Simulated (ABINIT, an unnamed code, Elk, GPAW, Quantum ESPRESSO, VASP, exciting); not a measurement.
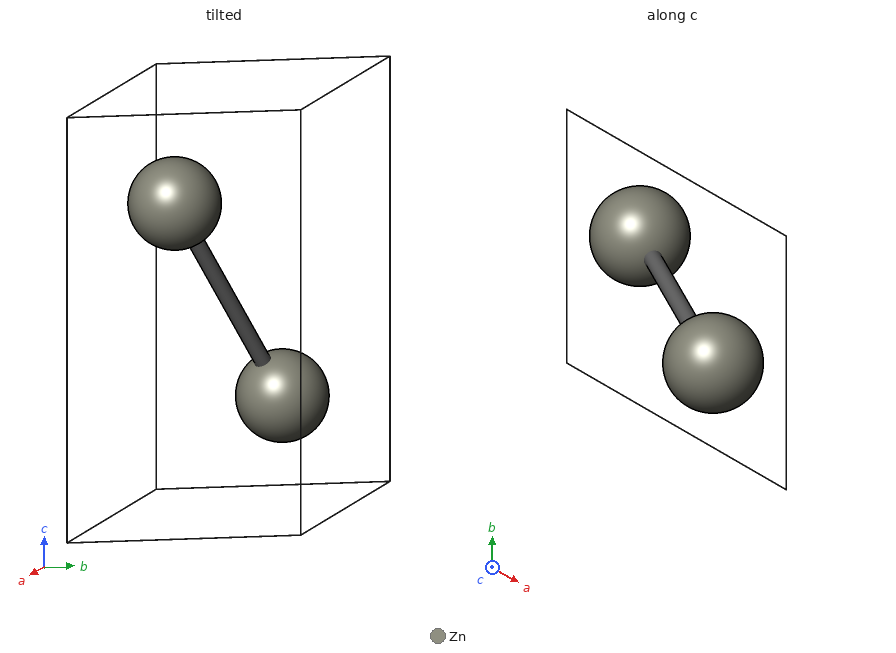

Zn, hexagonal close-packed (Mg type), space group P6₃/mmc (No. 194), a = 2.670 Å, b = 2.670 Å, c = 4.966 Å, α = 90.00°, β = 90.00°, γ = 120.00° (15.33 Å³/atom). This ball-and-stick model is shown slightly off an axis and along the c axis. The edges of the conventional unit cell are marked. The cell is a structure as deposited in the Crystallography Open Database.

The cell was scaled uniformly, at fixed shape and fractional positions, in eight programs or potential sets. Alike in all runs: functional PBE; k mesh 11 × 11 × 6 on the run's cell of 2 atoms; occupations fermi-dirac, width 0.05 eV; no spin polarisation; no spin-orbit coupling.

Energies from exciting (all-electron):

```tsv
volume (Å³/atom)	E − E(lowest point) (meV/atom)
14.410	10.00
14.716	3.34
15.023	0.30
15.330	0.00
15.636	2.70
15.943	7.63
16.249	14.67
```

Q: What equilibrium volume and bulk modulus do these points give?

A: V0 = 15.19 Å³/atom, B0 = 73.8 GPa and B0′ = 5.2. V0 lies 0.9 % below the volume of the cell as given.

The same fit in all programs:

| program | V0 (Å³/atom) | B0 (GPa) | B0′ |
| --- | --- | --- | --- |
| exciting (all-electron) | 15.19 | 73.8 | 5.2 |
| unnamed-code LAPW (all-electron) | 15.19 | 74.2 | 5.3 |
| VASP (PBE potentials, release 64 Zn) | 15.25 | 73.7 | 5.2 |
| GPAW (PAW data 1.2.1) | ? | ? | ? |
| unnamed code (unnamed-code PAW soft_1) | 15.19 | 74.0 | 5.3 |
| Elk (all-electron) | 15.18 | 74.3 | 5.2 |
| Quantum ESPRESSO (SSSP 1.3 efficiency) | 15.21 | 74.2 | 5.2 |
| ABINIT (JTH PAW PBE v2.0) | 15.17 | 75.1 | 6.1 |

Q: Estimate the row of GPAW (PAW data 1.2.1).

A: V0 = 15.14 Å³/atom, B0 = 75.4 GPa and B0′ = 5.1. The other rows span 15.17 to 15.25 Å³/atom and 73.7 to 75.1 GPa.

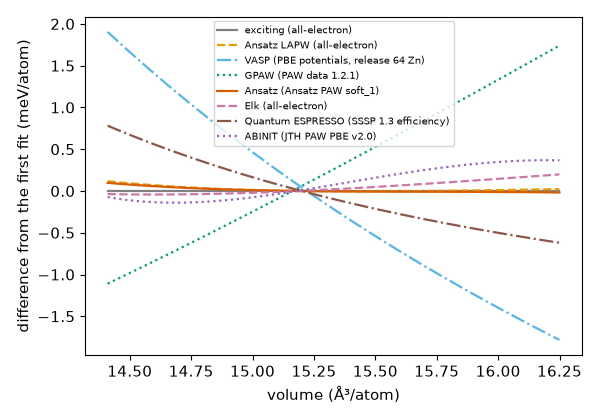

Each fitted curve, counted from its own minimum, less that of exciting (all-electron). With one functional throughout, the spread comes from potentials, basis sets and numerical settings; B0′ is uncertain by a few tenths over so narrow a range. That of ABINIT (JTH PAW PBE v2.0) lies further off, for reasons not traced.

Caveat: the cell was scaled at fixed shape and fractional positions, which overstates the stiffness of a crystal with free parameters, most of all of layers and chains.

Wall times with 2 atoms in the input: PBE equation of state in the unnamed code (2 runs), 10 to 40 s each on one thread. The times give a sense of scale. The hosts were shared with other jobs. The unnamed code was a development build. Quantum ESPRESSO was version 7.5.
